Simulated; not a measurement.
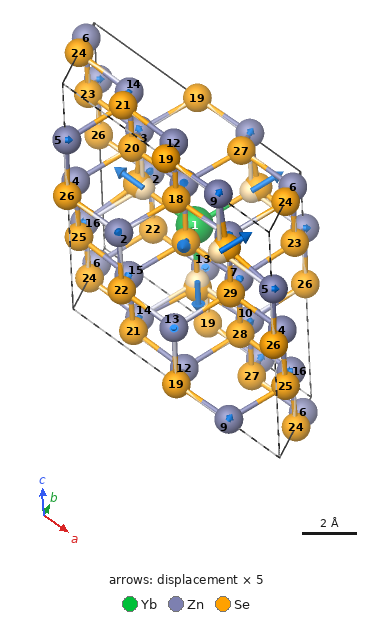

A relaxation of a defect cell of composition YbZn$_{15}$Se$_{16}$. The starting structure is drawn faded, the final one solid; blue arrows show the displacements, 5 times their true length.

A ball-and-stick model of the cell of the calculation (origin shifted), seen from a free direction.

These are results of DFT PBE+U, scalar-relativistic, plane waves, PAW, not measurements. (plane-wave cutoff 420 eV; k-point mesh 2 × 2 × 2; occupations gaussian; smearing width 0.02 eV; mesh shifted by (0.5, 0.5, 0.5); U Yb 6.0 eV; no spin polarisation; atoms relaxed in a fixed cell; force threshold 0.03 eV/Å; at most 40 steps)

**Atoms of which element are displaced furthest, and by how much?**

Selenium: up to 0.28 Å, against 0.06 Å for zinc.

**What happened in the run?**

The largest moves, 0.28 Å, are those of Se atoms. By element the largest moves are Se 0.28 Å, Zn 0.06 Å. Yb stays in place. The lattice vectors keep their values. Some distances before and after: Se–Yb 2.482 → 2.765 Å, Se–Zn 2.482 → 2.447 Å. Bond angles that change, for instance: Se–Zn–Se 109.5° → 103.5°, Yb–Se–Zn 109.5° → 104.1°, Zn–Se–Zn 109.5° → 114.3°. The energy falls by 1.443 eV per cell of the calculation in 2 accepted moves (3 points after the start). The largest force component goes from 1.7 to 0.029 eV/Å. 1 step only repeated the SCF at the same geometry. Cost: 66 s on 8 threads of Arm Neoverse V2, with other jobs on the host, peak memory 2.5 GiB.
